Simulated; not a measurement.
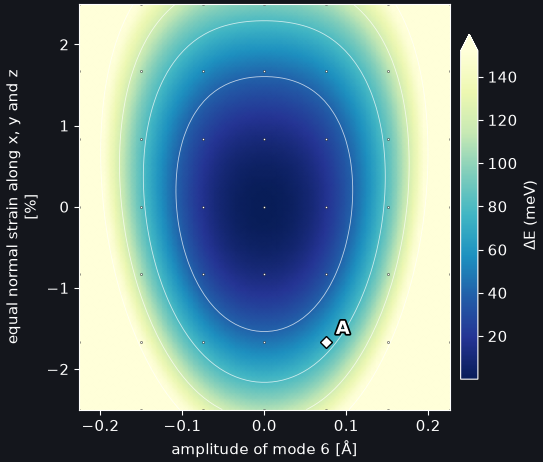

Ti (P6/mmm, No. 191; 3 atoms in the cell). 
- The energy is mapped over a normal mode and a strain (zone-centre modes of the 3-atom cell of this scan) (x along [1 0 0], y along [1 2 0], z along [0 0 1] of the conventional cell).
- Coordinates scanned: (1) amplitude of mode 6 (149 cm⁻¹), largest displacement in the unstrained cell; (2) equal normal strain along x, y and z.
- Nothing is relaxed (the pattern is fixed in fractional coordinates).
- The grid has 7 × 7 points; 28 points were computed and 21 follow by symmetry.
- Points are written as (first, second).
- Energies are in meV per cell, from the lowest grid point.
- Theory: DFT PBE, scalar-relativistic, plane waves, PAW. Settings: cutoff 520 eV, k-mesh 12×12×14 in the order of the run's cell vectors, gaussian smearing 0.15 eV, no spin polarisation.

In the figure: a smooth colour map with a few white contour lines, dots at the grid points, one colour for all values above the top of the scale, the point A. Between grid points the surface is interpolated.

Q: Which way does the force act at A, and how strong is it?

A: A, at (0.075 Å, −1.67 %), is not a stationary point. The computed force is 660 meV for each Å towards smaller values of the first coordinate and 61 meV for each 1 % towards larger values of the second coordinate.

PAW datasets: the set soft_1.

The run behind this (3 atoms in its input) needed 19 min of wall time on 2 threads of Arm Neoverse N1. Command: `dft run input.yaml --threads 2 --pin off --max-ram 4096MiB --backend cpu --events-out ev --progress --plain --runs-dir out`. The host was shared, so the time is rough. The program was a development build.
